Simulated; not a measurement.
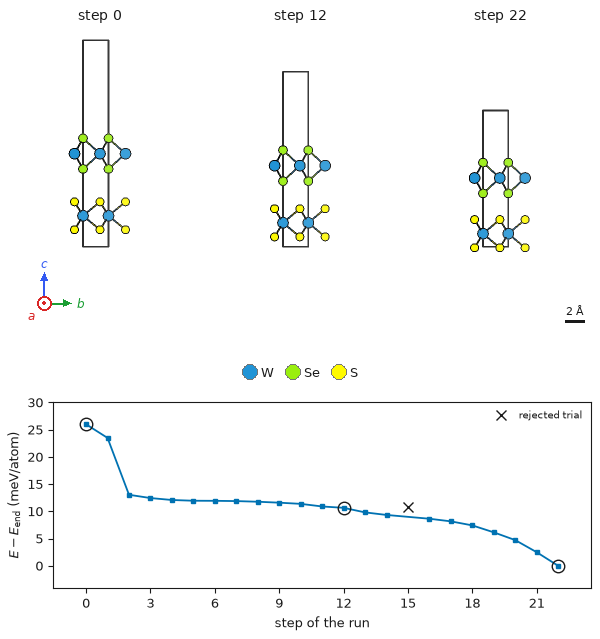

Frames of a relaxation of crystalline WSeS (set up in P3m1), marked on the history of the run. The picture is a ball-and-stick view of the cell of the calculation, seen along the a axis.

Theory: DFT PBE+D3(BJ), scalar-relativistic, plane waves, PAW. Set-up: plane-wave cutoff 420 eV; k-point mesh 12 × 12 × 2; occupations gaussian; smearing width 0.02 eV; no spin polarisation; cell and atoms relaxed; force threshold 0.005 eV/Å; at most 80 steps.

Question: Describe the path.

Answer: The run was cut off at its time limit before the relaxation converged, so the last structure is only a point on the way. Over 21 accepted moves (22 points after the start) the energy falls by 26.0 meV per atom. The largest force component goes from 0.29 to 0.13 eV/Å. The pressure goes from −0.59 to 0.17 GPa. The line search rejected the trial step at point 15 of the run, counted from 0. A Se atom moves most relative to the cell: 1.40 Å along +c. Largest moves by element: Se 1.40 Å, S 1.35 Å, W 0.81 Å. The drawn cell changes as follows: a = b 3.248 → 3.217 Å (−0.9 %), c 22.773 → 15.038 Å (−34.0 %); the volume changes by −35.2 %. Among the contacts that change: W–W 3.248 → 3.217 Å, S–W 2.425 → 2.421 Å. The space group stays P3m1 (No. 156). From step 0 to 12: a Se atom moves most (0.53 Å), volume −16.6 %, energy −15.3 meV per atom. From step 12 to 22: Se and S atoms move most (0.99 Å), volume −22.3 %, energy −10.7 meV per atom.

```csv
step,"E − E(0), meV/atom","largest force component, eV/Å","pressure, GPa","volume, Å³/atom",note
0,0.00,0.2910,-0.59,34.673,
1,-2.50,0.3987,0.15,32.539,
2,-12.95,0.1780,-0.14,33.098,
3,-13.55,0.1882,0.54,33.174,
4,-13.91,0.0312,-0.23,33.368,
5,-14.04,0.0038,0.00,33.111,
6,-14.06,0.0033,0.02,33.036,
7,-14.11,0.0094,0.08,32.804,
8,-14.23,0.0311,0.20,32.181,
9,-14.40,0.0720,0.41,31.156,
10,-14.62,0.0679,0.36,30.634,
11,-15.10,0.0558,0.27,29.501,
12,-15.34,0.0527,-0.18,28.922,
13,-16.18,0.0619,0.26,27.637,
14,-16.65,0.2024,0.42,26.717,
15,-15.15,0.4864,-1.48,26.233,rejected
16,-17.35,0.0385,0.04,26.443,
17,-17.83,0.0236,0.02,26.029,
18,-18.57,0.0745,0.20,25.393,
19,-19.85,0.0670,-0.01,24.681,
20,-21.28,0.1340,0.28,23.866,
21,-23.50,0.1064,0.29,23.268,
22,-26.00,0.1296,0.17,22.469,
```

Timing: the PBE+D3(BJ) cell relaxation behind this (6 atoms in its input) was stopped at its time limit after 14 min of wall time on 2 threads of Arm Neoverse N1, with a peak memory of 0.76 GiB. Command: `dft run input.yaml --threads 2 --pin off --max-ram 5120MiB --backend cpu --events-out ev --progress --plain --runs-dir out`. The host was shared with other jobs. The program was a development build.
